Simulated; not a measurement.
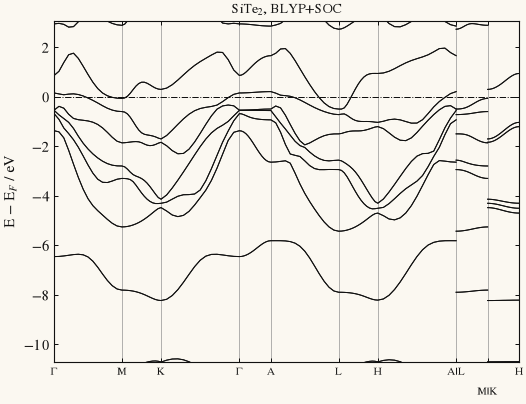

Band structure. Energies are counted from the Fermi level.

System: CdI2-type SiTe2, space group P-3m1, 3 atoms in the cell.

```cif
data_structure
_symmetry_space_group_name_H-M 'P 1'
_symmetry_Int_Tables_number 1
_cell_length_a 3.8005
_cell_length_b 3.8005
_cell_length_c 7.0791
_cell_angle_alpha 90.000
_cell_angle_beta 90.000
_cell_angle_gamma 120.000
_cell_volume 88.55
loop_
_atom_site_label
_atom_site_type_symbol
_atom_site_fract_x
_atom_site_fract_y
_atom_site_fract_z
_atom_site_occupancy
Te1 Te 0.66667 0.33333 0.22659 1
Te2 Te 0.33333 0.66667 0.77341 1
Si1 Si 0.00000 0.00000 0.00000 1
```

Computed with an electronic-structure code: BLYP, built-in PAW, spin-orbit coupling, no magnetisation, 8×8×4 k mesh, 420 eV cutoff, cold smearing of 0.05 eV.

### Is there a gap at the Fermi level?

A metal: 4 spinor bands cross the Fermi level along this path (the two partners of a degenerate pair count as two).

### By band count a gap could open at this filling. What closes it?

The last band that the electron count would fill rises to 0.20 eV above the Fermi level at A, leaving holes there, and the next band dips to 0.50 eV below it at L, holding electrons: an overlap of 0.71 eV.

### Which levels at L lie nearest to the Fermi level?

At L the nearest levels lie 0.50 eV below and 2.72 eV above the Fermi level.

The potentials were made for another functional. A semilocal functional can make such a compound a metal by letting its bands overlap. The cell is at 5 GPa in this functional. The cell comes from a database of computed structures, and whether it is the stable form of this composition wasn't checked.

The BLYP band structure with spin-orbit coupling behind this (3 atoms in its input) took 52 s of wall time on 2 threads of Arm Neoverse V1. The host was shared with other jobs. The program was a development build.
